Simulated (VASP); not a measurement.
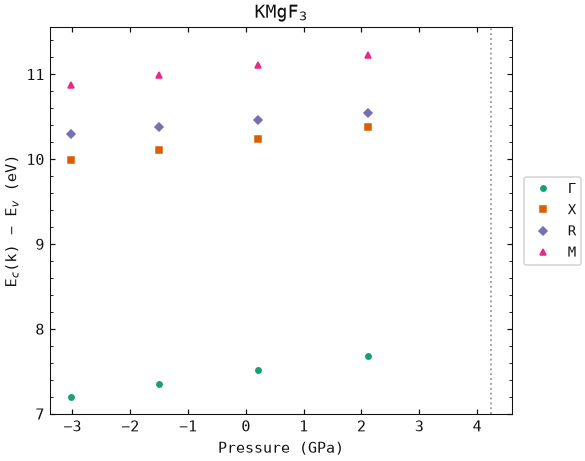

Lowest conduction level at each named k point, counted from the valence-band top at R. One run is left out (dotted line).

System: cubic perovskite-type KMgF3, space group Pm-3m, 5 atoms in the cell. The cell is scaled uniformly. Computed with VASP 6.6.1: LDA, VASP PAW LDA potentials, release 64 (K_sv, Mg, F), no spin polarisation, no spin-orbit coupling, 6×6×6 k mesh, 520 eV cutoff, Gaussian smearing of 0.02 eV.

| pressure | Γ (eV) | X (eV) | R (eV) | M (eV) | volume (Å³/atom) |
| --- | --- | --- | --- | --- | --- |
| −3.0 GPa | 7.20 | 9.99 | 10.30 | 10.87 | 12.27 |
| −1.5 GPa | 7.35 | 10.11 | 10.38 | 10.99 | 12.03 |
| 0.2 GPa | 7.51 | 10.24 | 10.46 | 11.11 | 11.80 |
| 2.1 GPa | 7.68 | 10.37 | 10.54 | 11.22 | 11.56 |

Estimate the values at 4.2 GPa.

Fits through the other points give 7.89 eV at Γ, 10.54 eV at X, 10.64 eV at R and 11.38 eV at M (straight lines). The run itself gives 7.86, 10.51, 10.62 and 11.34 eV, within 0.04 eV of the estimates.

Which of these conduction levels is lowest, and does that change?

The lowest is the one at Γ, over the whole range, so among these points the gap stays indirect.

What are the pressure coefficients?

Straight lines through the points have slopes of +91 at Γ, +72 at X, +44 at R and +64 at M (meV per GPa).

LDA, GGA and most meta-GGA functionals understate gaps.

Run times: 5 timed runs behind this (LDA equation of state; inputs of 5 atoms) took 10 to 14 s of wall time each (median 12 s), on 2 MPI ranks of AMD EPYC 7R13 (Zen 3). Launch command: `mpirun -np 2 vasp_std > vasp.out`. The hosts were shared with other jobs.
